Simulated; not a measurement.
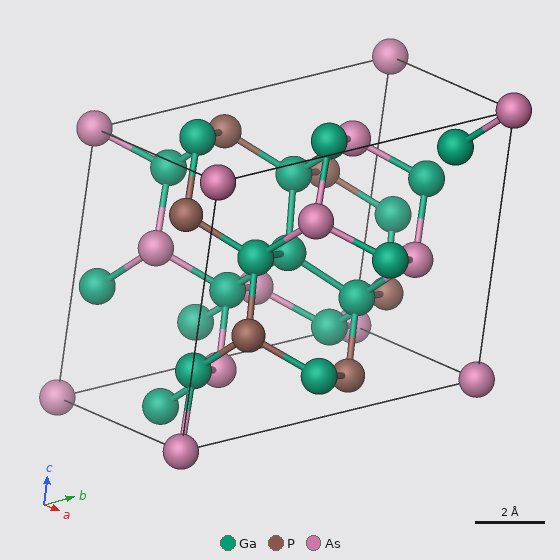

Drawn in the ball-and-stick manner and seen slightly off an axis. The lines enclose the supercell; boundary atoms appear with their images. The host is Ga₂AsP, in a cell of 28 sites, and the cell is neutral.

Q: What kind of defect was put in?

A: Gallium on a phosphorus site (an antisite). It is bonded to four Ga in a distorted tetrahedral arrangement at about 2.4 to 2.6 Å.

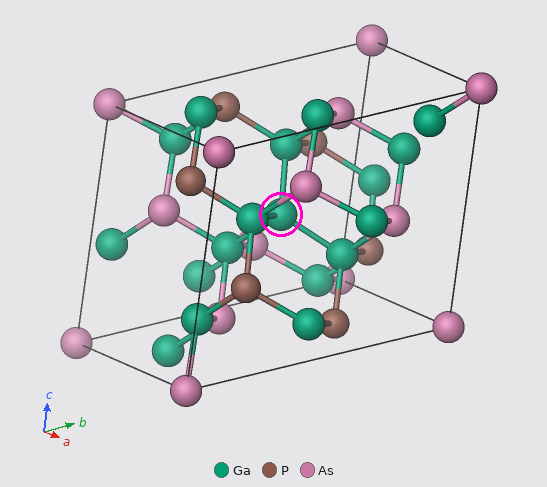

The same cell with a ring at the defect's site.

The atoms were relaxed in the host's cell with DFT PBE, scalar-relativistic, plane waves, PAW.

Time and hardware: the PBE relaxation behind this (28 atoms in its input) took 2.9 min of wall time on 4 threads of Arm Neoverse V2, with a peak memory of 2.1 GiB. The machine was shared with other jobs. The program was a development build.
